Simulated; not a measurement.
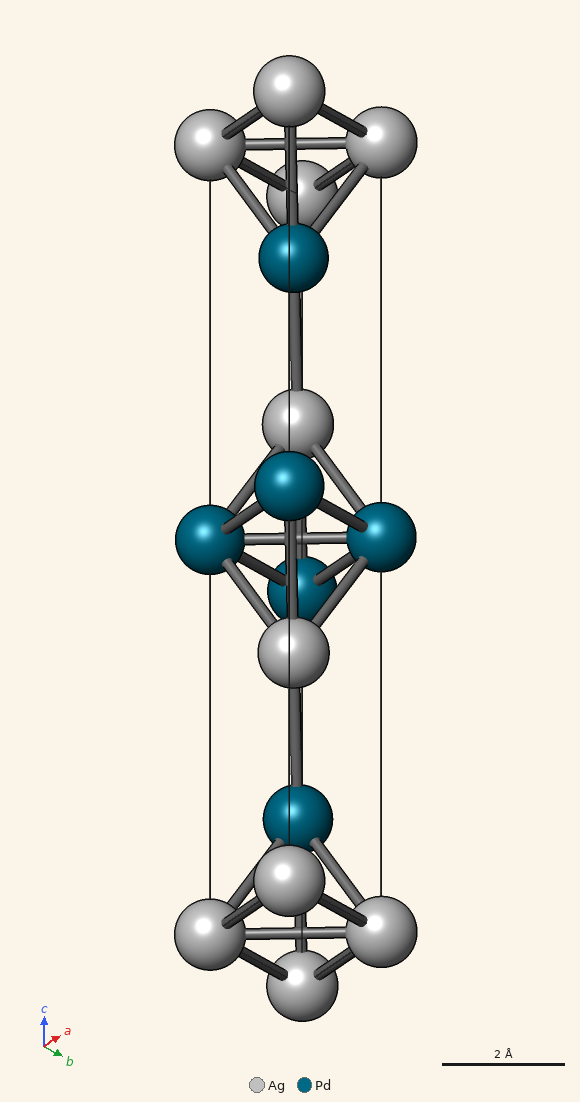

Crystal structure, ball-and-stick style, seen from a general direction. The frame is the conventional unit cell; atoms at its boundary are shown with their periodic copies.

The lattice constants are a = 2.824 Å, b = 2.824 Å, c = 13.903 Å, α = 90.00°, β = 90.00°, γ = 120.00°.

What composition does the cell have?

AgPd. The cell holds 3 Ag, 3 Pd, counting shared atoms by their share.

To which lattice type does it belong?

Rhombohedral (trigonal R) lattice; the crystal system is trigonal.

Identify the space group.

R-3m (No. 166), with Ag on 3a and Pd on 3b.

What is the topology of the bonding, in broad terms?

The bonds build a three-dimensional framework.

Provenance: a structure listed in the Materials Project. Earlier steps of the study may have refined or changed the cell and positions. The program was used for an electronic-structure calculation on it.

At this level of theory the cell isn't at rest (stretched, at -10 GPa), so its distances can differ from those at equilibrium, the more so the softer the solid.

The LDA single point behind this (2 atoms in its input) took 17 s (wall time) on one thread (processor not recorded). The program was a development build.
